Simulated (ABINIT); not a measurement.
## Run report: BN, band-structure run (part 4 of 4)

BN (P1, 2 atoms in the cell); Kohn-Sham DFT of a periodic cell, r2SCAN, JTH PAW PBE v2.0, no spin polarisation (ABINIT 10.8.3); cutoff 843.55 eV, 11×11×8 k-mesh, fermi-dirac of 0.05 eV. The structure derives from a Materials Project entry.

Geometry of the input (Å; fractional positions):
```
2.5080  0.0000  0.0000
-1.2467  2.1762  0.0000
-0.6307  -1.0881  3.0225
N  0.6685  0.3324  0.9850
B  0.9796  0.9835  0.0018
```

**Output, continued**
```
 kpt#  37, nband= 14, wtk=  1.00000, kpt=  0.2744  0.2744 -0.2744 (reduced coord)
 -11.62368   -4.42074   -2.72952    3.51698    9.20449   16.23207   17.34224   20.03944
  22.10619   28.02266   29.65257   33.05430   39.47033   42.28950
 kpt#  38, nband= 14, wtk=  1.00000, kpt=  0.3087  0.3087 -0.3087 (reduced coord)
 -11.25436   -4.51264   -3.32672    3.47925    8.67374   16.92052   17.41481   21.27043
  22.62047   27.12864   29.12271   33.06231   38.31241   41.28130
 kpt#  39, nband= 14, wtk=  1.00000, kpt=  0.3430  0.3430 -0.3430 (reduced coord)
 -11.13530   -4.40102   -3.56108    3.16731    8.32882   17.13091   18.06522   22.44740
  22.86559   26.80224   28.64410   33.01872   37.19470   40.28960
 kpt#  40, nband= 14, wtk=  1.00000, kpt=  0.3773  0.3773 -0.3773 (reduced coord)
 -11.20639   -4.62544   -2.98890    2.74279    8.03448   17.49911   17.94062   22.94398
  23.92051   27.57421   28.33850   32.73781   36.09615   39.51625
 kpt#  41, nband= 14, wtk=  1.00000, kpt=  0.4105  0.3105 -0.3605 (reduced coord)
 -11.21529   -4.37456   -3.30752    2.66627    8.57487   17.44995   17.97528   21.41845
  24.30682   27.46279   28.48853   32.86865   36.58807   39.69082
 kpt#  42, nband= 14, wtk=  1.00000, kpt=  0.4437  0.2437 -0.3437 (reduced coord)
 -11.35811   -4.41625   -2.95449    2.32516    9.37278   17.49706   17.83044   20.01710
  24.67252   27.77043   28.51196   32.87169   37.13603   39.67041
 kpt#  43, nband= 14, wtk=  1.00000, kpt=  0.4769  0.1769 -0.3269 (reduced coord)
 -11.54323   -4.66151   -2.18308    1.94918   10.04965   16.54192   18.30613   19.59033
  25.04964   27.92115   28.52533   33.01526   37.14109   39.65329
 kpt#  44, nband= 14, wtk=  1.00000, kpt=  0.5101  0.1101 -0.3101 (reduced coord)
 -11.70396   -4.86661   -1.42722    1.65384   10.45880   15.21962   19.37912   19.71797
  25.55938   27.69292   28.43451   33.44190   36.02571   39.34909
 kpt#  45, nband= 14, wtk=  1.00000, kpt=  0.5433  0.0433 -0.2933 (reduced coord)
 -11.80196   -4.98098   -0.94660    1.48952   10.65609   14.35494   19.52418   21.00502
  26.17740   27.20307   28.33893   33.71357   34.47040   36.97297
 kpt#  46, nband= 14, wtk=  1.00000, kpt=  0.5765 -0.0235 -0.2765 (reduced coord)
 -11.81987   -4.99374   -0.92174    1.47737   10.73879   14.20015   19.53633   21.93284
  26.47920   26.83570   28.75803   32.97590   33.38256   35.38032
 kpt#  47, nband= 14, wtk=  1.00000, kpt=  0.6097 -0.0903 -0.2597 (reduced coord)
 -11.75656   -4.90460   -1.37269    1.62278   10.75404   14.76991   19.53283   21.85208
  25.64972   27.37757   29.78023   31.50512   33.22088   34.48579
 kpt#  48, nband= 14, wtk=  1.00000, kpt=  0.6429 -0.1571 -0.2429 (reduced coord)
 -11.62684   -4.72408   -2.14101    1.91900   10.69039   15.84568   19.51688   21.12401
  24.74990   27.49825   29.98818   30.79485   33.69816   34.71696
 kpt#  49, nband= 14, wtk=  1.00000, kpt=  0.6761 -0.2239 -0.2261 (reduced coord)
 -11.46625   -4.50254   -2.96421    2.34487   10.50127   16.98638   19.53609   20.35724
  23.86592   27.14026   29.15136   31.14622   33.30379   37.28604
 kpt#  50, nband= 14, wtk=  1.00000, kpt=  0.7093 -0.2907 -0.2093 (reduced coord)
 -11.33939   -4.49524   -3.38545    2.85416   10.16264   17.48860   19.65766   19.93264
  23.34906   26.57771   28.59302   31.58303   33.29469   39.31018
 kpt#  51, nband= 14, wtk=  1.00000, kpt=  0.6744 -0.3256 -0.1744 (reduced coord)
 -11.23967   -4.51122   -3.74911    3.67103    9.86410   17.36429   19.33768   19.56580
  22.89625   25.57567   28.60237   32.48423   33.55049   40.93935
 kpt#  52, nband= 14, wtk=  1.00000, kpt=  0.6395 -0.3605 -0.1395 (reduced coord)
 -11.34615   -4.86173   -3.25179    4.10485   10.00122   17.05580   18.67294   19.41432
  21.94765   25.51568   29.02128   33.03353   33.94676   41.25624
 kpt#  53, nband= 14, wtk=  1.00000, kpt=  0.6047 -0.3953 -0.1047 (reduced coord)
 -11.54867   -5.26451   -2.34083    4.19182   10.40201   16.34024   17.92751   19.90932
  20.84690   26.06718   29.75502   33.11367   33.66102   39.13463
 kpt#  54, nband= 14, wtk=  1.00000, kpt=  0.5698 -0.4302 -0.0698 (reduced coord)
 -11.75009   -5.57162   -1.37200    4.11205   10.78534   15.18126   17.54013   20.06172
  21.13547   26.61537   30.39496   31.36668   33.57759   39.17418
 kpt#  55, nband= 14, wtk=  1.00000, kpt=  0.5349 -0.4651 -0.0349 (reduced coord)
 -11.89066   -5.76000   -0.61170    4.01474   11.01253   14.16594   17.36892   19.63604
  23.01659   26.89851   28.51531   30.70393   34.41821   39.85817
 kpt#  56, nband= 14, wtk=  1.00000, kpt=  0.5000 -0.5000  0.0000 (reduced coord)
 -11.94051   -5.82337   -0.31782    3.97497   11.08284   13.76920   17.31723   19.49974
  25.34726   25.41112   27.45963   30.70972   34.94570   40.17658

== END DATASET(S) ==============================================================
================================================================================

 -outvars: echo values of variables after computation  --------
            acell      4.7395104555E+00  4.7395104555E+00  6.1865032585E+00 Bohr
           etotal1    -1.2614908567E+01
            fcart1    -3.1978899051E-02 -4.0430532964E-02  1.2467750004E-02
                       3.1978899051E-02  4.0430532964E-02 -1.2467750004E-02
            rprim      1.0000000000E+00  0.0000000000E+00  0.0000000000E+00
                      -4.9708549520E-01  8.6770156760E-01  0.0000000000E+00
                      -1.9264263300E-01 -3.3237521100E-01  9.2326352420E-01
           strten1     1.4334745322E-04 -2.2754112661E-04 -4.1946896444E-04
                      -3.8421993018E-05 -1.7906225375E-05  1.4809997714E-04
           xangst      6.4104797520E-01 -3.4844614479E-01  2.9771988755E+00
                       1.2297069625E+00  2.1383559148E+00  5.4587072365E-03
             xred      6.6850600000E-01  3.3238500000E-01  9.8499900000E-01
                       9.7964300000E-01  9.8349900000E-01  1.8060000000E-03
 Calculation completed.
```

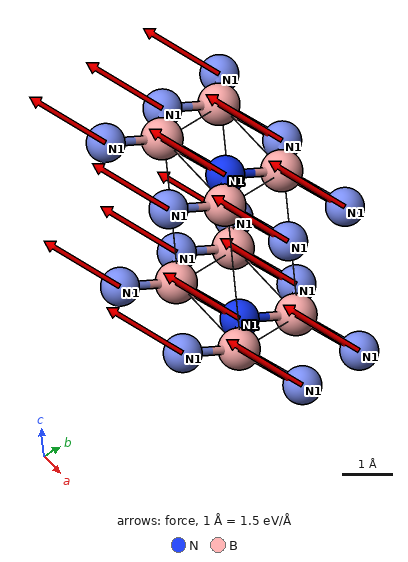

Figure 1. Forces on the atoms as red arrows (ball-and-stick view of the cell of the calculation, seen slightly off an axis; neighbours outside the cell are drawn fainter; atoms are numbered from 1 in the order of the input). The largest act on N1 (2.73 eV/Å); B2 (2.73 eV/Å). The geometry is not a stationary point of this energy.

The r2SCAN band structure behind this (2 atoms in its input) took 4.3 min on one thread of Arm Neoverse V2. Launch command: `abinit run.abi > log 2>&1`. The host was shared, so the time is rough.
